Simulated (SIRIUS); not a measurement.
## LiCl: 7 runs along one coordinate

System: LiCl (Fm-3m, 2 atoms in the cell).
Method: Kohn-Sham DFT of a periodic cell, PBE, dojo-sr-pbe-0.4.1-standard, no spin polarisation (SIRIUS 7.10.0).

The 7 runs differ only in the geometry, by an even scaling of the cell at fixed fractional positions. The structure derives from an entry of the Crystallography Open Database.

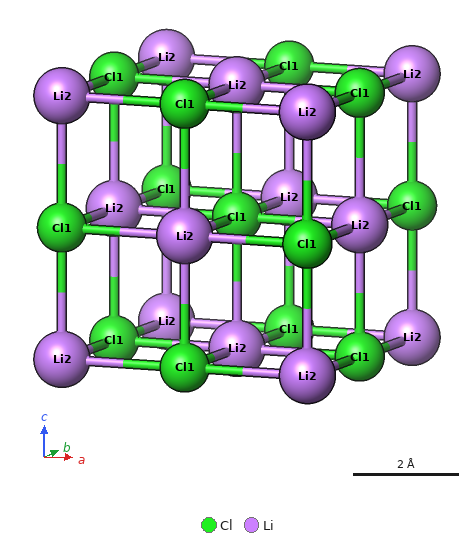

Figure 1. The structure of run 4 (ball-and-stick view of the cell 4 times as large as that of the calculation, set on its symmetry axes, seen slightly off an axis; atoms are numbered from 1 in the order of the input).

## Input of run 4
```
{
  "control": {
    "processing_unit": "cpu",
    "verbosity": 2,
    "num_bands_to_print": 11,
    "print_forces": true,
    "print_stress": true
  },
  "parameters": {
    "electronic_structure_method": "pseudopotential",
    "xc_functionals": ["XC_GGA_X_PBE", "XC_GGA_C_PBE"],
    "gk_cutoff": 8.7,
    "pw_cutoff": 17.4,
    "ngridk": [9, 9, 9],
    "shiftk": [0, 0, 0],
    "smearing": "fermi_dirac",
    "smearing_width": 0.0018374661,
    "num_bands": 11,
    "num_mag_dims": 0,
    "num_dft_iter": 100,
    "energy_tol": 1e-08,
    "density_tol": 1e-06
  },
  "iterative_solver": {
    "type": "davidson",
    "min_tolerance": 1e-10
  },
  "mixer": {
    "type": "anderson",
    "beta": 0.7,
    "max_history": 8
  },
  "settings": {
    "tol_ne": 1e-10
  },
  "unit_cell": {
    "lattice_vectors": [
      [0.0, 0.707106781187, 0.707106781187],
      [0.707106781187, 0.0, 0.707106781187],
      [0.707106781187, 0.707106781187, 0.0]
    ],
    "lattice_vectors_scale": 6.8542870774,
    "atom_coordinate_units": "lattice",
    "atom_types": ["Cl", "Li"],
    "atom_files": {
      "Li": "Li.json",
      "Cl": "Cl.json"
    },
    "atoms": {
      "Cl": [
        [0.5, 0.5, 0.5]
      ],
      "Li": [
        [0.0, 0.0, 0.0]
      ]
    }
  }
}
```

Command:
```bash
upf_to_json Li.upf
upf_to_json Cl.upf
OMP_NUM_THREADS=1 sirius.scf --input=sirius.json --output=out.json --task=0
```

Lattice vectors (Å) and fractional positions of run 4:
```
   0.000000    2.564770    2.564770
   2.564770    0.000000    2.564770
   2.564770    2.564770    0.000000
Cl  0.500000  0.500000  0.500000
Li  0.000000  0.000000  0.000000
```

Run 5 has the same physical settings and fractional positions; its lattice vectors (Å) are:
```
   0.000000    2.581756    2.581756
   2.581756    0.000000    2.581756
   2.581756    2.581756    0.000000
```

## Results, with one run withheld

| run | volume per atom (Å³) | free energy per atom, from the lowest run given (meV) | pressure (GPa) | gap on the mesh (eV) |
| --- | --- | --- | --- | --- |
| 1 | 15.859 | 9.55 | 2.75 | 6.70 |
| 2 | 16.196 | 4.68 | 1.88 | 6.57 |
| 3 | 16.534 | 1.56 | 1.09 | 6.45 |
| 4 | 16.871 | 0.00 | 0.39 | 6.33 |
| 5 | 17.209 | ? | ? | ? |
| 6 | 17.546 | 0.97 | −0.82 | 6.11 |
| 7 | 17.883 | 3.24 | −1.33 | 6.01 |

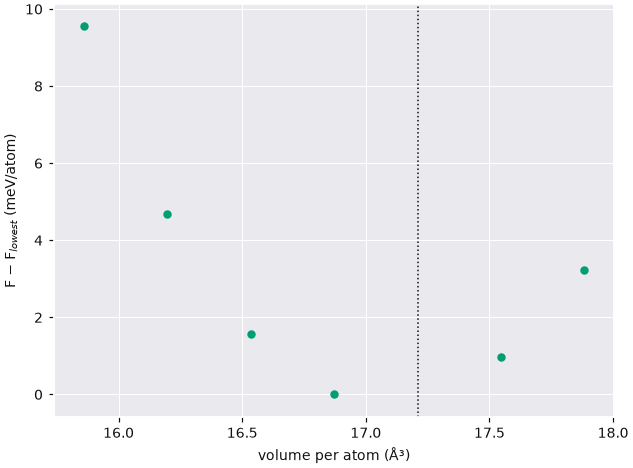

Figure 2. Free energy per atom of the runs given; the dotted line marks run 5.

Fit the runs given and predict run 5.

A cubic polynomial in V^(−2/3) (the Birch–Murnaghan form), fitted to the 6 runs given, misses them by at most 0.01 meV per atom. With x = V^(−2/3) − 0.15251 Å⁻², it reads F = 0.23854 + 573.46 x + 1.684e+05 x² + 1.5691e+05 x³ (meV per atom). At run 5 it gives −0.15 meV per atom, and the run itself gives −0.15. The slope of the fit gives a pressure −dF/dV of −0.24 GPa there, and the run prints −0.25 GPa. The fit has its minimum at 17.076 Å³ per atom, where V d²F/dV² gives 31.8 GPa: the bulk modulus at this level, since symmetry fixes the shape and the positions. The gap on the mesh goes, without turning, from 6.70 eV in run 1 to 6.01 eV in run 7; run 5 has 6.22 eV. These are gaps of this functional on this mesh, which can miss the band edges; they aren't the measured gap.

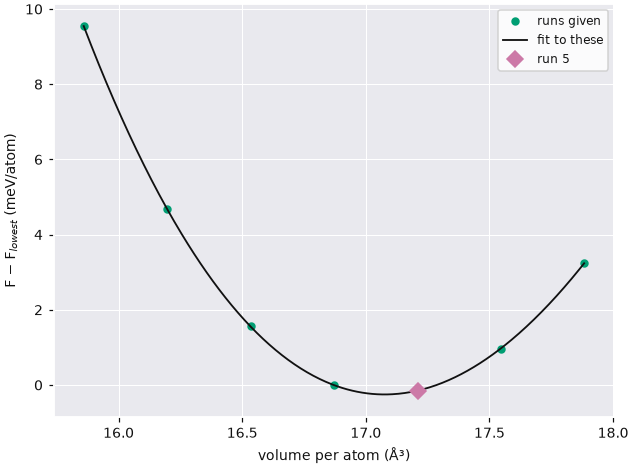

Figure 3. The fit and the withheld run.

## Some lines of the output (run 5)
```
[...]
[find] Total energy                   :     -23.73703397 (Ha),     -47.47406793 (Ry)
[find] Free energy (E-TS)             :     -23.73703397 (Ha),     -47.47406793 (Ry)
[find] band gap (eV)                  :       6.21690206
[find] Efermi                         :       0.15191920
[find] band gap (eV)                  :       6.21690548
[find] Efermi                         :       0.15191935
[find] band gap (eV)                  :       6.21690910
[find] Efermi                         :       0.15191932
[find] Total energy                   :     -23.73703397 (Ha),     -47.47406794 (Ry)
[find] Free energy (E-TS)             :     -23.73703397 (Ha),     -47.47406794 (Ry)
[find] band gap (eV)                  :       6.21690992
[find] Efermi                         :       0.15191933
[find] band gap (eV)                  :       6.21690972
[find] band gap (eV)                  :       6.21690946
```

Cost: 7 timed runs behind this (PBE single point; inputs of 2 atoms) needed 25 to 36 s of wall time each (median 27 s), on one thread of Arm Neoverse V1. The hosts were shared with other jobs.
